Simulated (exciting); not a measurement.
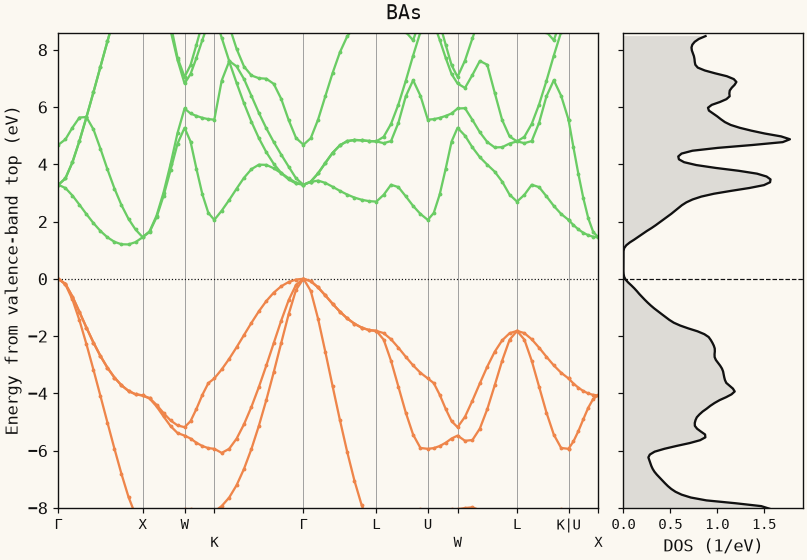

Band structure and density of states. Energies are counted from the top of the valence band.

Q: What lattice type does the k path imply?

A: A face-centred cubic lattice: the path Γ–X–W–K–Γ–L–U–W–L–K|U–X runs through the special points of its Brillouin zone.

The exciting input:

```xml
<input>
  <title>BAs</title>
  <structure speciespath="./" tshift="false">
    <crystal scale="1">
      <basevect>0.000000000000 4.513610848669 4.513610848669</basevect>
      <basevect>4.513610848669 0.000000000000 4.513610848669</basevect>
      <basevect>4.513610848669 4.513610848669 0.000000000000</basevect>
    </crystal>
    <species speciesfile="As.xml" rmt="2">
      <atom coord="0.750000000000 0.750000000000 0.750000000000"/>
    </species>
    <species speciesfile="B.xml" rmt="1.45">
      <atom coord="0.000000000000 0.000000000000 0.000000000000"/>
    </species>
  </structure>
  <groundstate do="fromscratch" ngridk="10 10 10" rgkmax="7" gmaxvr="14" lmaxapw="10" lmaxmat="10" lmaxvr="8" xctype="GGA_PBE" stype="Fermi Dirac" swidth="0.00183747" nempty="10" ValenceRelativity="iora*" epsengy="1e-05" epspot="1e-05" maxscl="60" outputlevel="low"/>
  <properties>
    <bandstructure>
      <plot1d>
        <path steps="80">
          <point coord="0 0 0" label="G"/>
          <point coord="0.5 0 0.5" label="X"/>
          <point coord="0.5 0.25 0.75" label="W"/>
          <point coord="0.375 0.375 0.75" label="K"/>
          <point coord="0 0 0" label="G"/>
          <point coord="0.5 0.5 0.5" label="L"/>
          <point coord="0.625 0.25 0.625" label="U"/>
          <point coord="0.5 0.25 0.75" label="W"/>
          <point coord="0.5 0.5 0.5" label="L"/>
          <point coord="0.375 0.375 0.75" label="K" breakafter="true"/>
          <point coord="0.625 0.25 0.625" label="U"/>
          <point coord="0.5 0 0.5" label="X"/>
        </path>
      </plot1d>
    </bandstructure>
    <dos nwdos="300" winddos="-0.6 0.5" inttype="tetra" ngrdos="100" nsmdos="2"/>
    <chargedensityplot>
      <plot3d>
        <box grid="17 17 17">
          <origin coord="0 0 0"/>
          <point coord="1 0 0"/>
          <point coord="0 1 0"/>
          <point coord="0 0 1"/>
        </box>
      </plot3d>
    </chargedensityplot>
    <elfplot>
      <plot3d>
        <box grid="17 17 17">
          <origin coord="0 0 0"/>
          <point coord="1 0 0"/>
          <point coord="0 1 0"/>
          <point coord="0 0 1"/>
        </box>
      </plot3d>
    </elfplot>
    <exccplot>
      <plot3d>
        <box grid="17 17 17">
          <origin coord="0 0 0"/>
          <point coord="1 0 0"/>
          <point coord="0 1 0"/>
          <point coord="0 0 1"/>
        </box>
      </plot3d>
    </exccplot>
  </properties>
</input>
```

System: zincblende BAs, space group F-43m (No. 216), 2 atoms in the primitive cell.

exciting; PBE, all-electron LAPW+lo, shipped species files, valence relativity iora*, no spin polarisation, no spin-orbit coupling, 10×10×10 k mesh.

Q: Is there a gap? Give its size, its kind and where the band edges lie.

A: A semiconductor. The gap along this path is 1.20 eV and indirect, from the valence-band top at Γ to the conduction-band bottom between Γ and X; the smallest direct gap is 3.28 eV, at Γ.

Q: How many bands meet at the valence-band top?

A: Three bands meet at the valence-band top at Γ: it is triply degenerate (spin aside).

Q: How much do the top valence band and the lowest conduction band disperse along the path?

A: The top valence band spans 5.2 eV and the lowest conduction band 4.1 eV.

Q: What are the direct gaps at L, X and U?

A: The direct gaps are 4.52 eV at L, 5.52 eV at X and 5.54 eV at U.

Spin-orbit coupling is left out, which matters for As. LDA, GGA and most meta-GGA functionals understate gaps.

Time and hardware: the PBE band structure behind this (2 atoms in its input) took 5.4 min on one thread of Arm Neoverse V1. Command: `OMP_NUM_THREADS=1 exciting_smp`. The host was shared, so the time is rough.
